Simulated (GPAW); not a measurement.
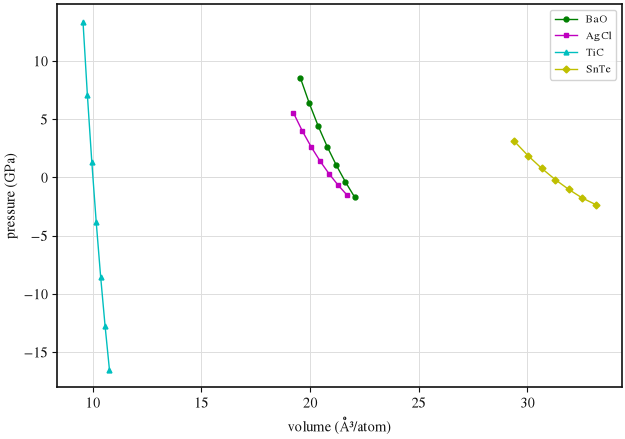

The plot gives the computed pressure against volume, with one curve for each compound, for AgCl, BaO, SnTe and TiC (all in space group Fm-3m (No. 225)).

Calculation (GPAW 26.7.0): PAW DFT in plane waves, on a grid or in atomic orbitals, no spin polarisation; energies at scaled volumes of the given cell, shape and fractions fixed, counted from the fit's minimum, third-order Birch-Murnaghan fit. Level: PBE with D4.

```tsv
setting	value
occupations	Fermi–Dirac
smearing width	0.05 eV
potentials	GPAW PAW data sets (gpaw data 1.2.1)
```

Settings that differ: BaO: wave cutoff 800 eV, k mesh 7×7×7; AgCl: wave cutoff 600 eV, k mesh 7×7×7; TiC: wave cutoff 800 eV, k mesh 9×9×9; SnTe: wave cutoff 600 eV, k mesh 6×6×6.

Give the values behind the plot as a table.

BaO:
```tsv
volume (Å³/atom)	pressure (GPa)
19.55	8.57
19.96	6.36
20.38	4.38
20.80	2.61
21.21	1.03
21.63	-0.39
22.04	-1.67
```

AgCl:
```tsv
volume (Å³/atom)	pressure (GPa)
19.23	5.56
19.64	4.00
20.05	2.63
20.46	1.41
20.87	0.33
21.28	-0.63
21.69	-1.48
```

TiC:
```tsv
volume (Å³/atom)	pressure (GPa)
9.55	13.39
9.75	7.06
9.95	1.33
10.16	-3.84
10.36	-8.52
10.56	-12.73
10.77	-16.53
```

SnTe:
```tsv
volume (Å³/atom)	pressure (GPa)
29.40	3.10
30.03	1.87
30.66	0.79
31.28	-0.18
31.91	-1.03
32.53	-1.77
33.16	-2.34
```

Cost: 4 timed runs behind this (PBE+D4 equation of state; inputs of 2 atoms) needed 80 to 92 s of wall time each, on one thread of Arm Neoverse V1 or Arm Neoverse V2. The hosts were shared with other jobs.
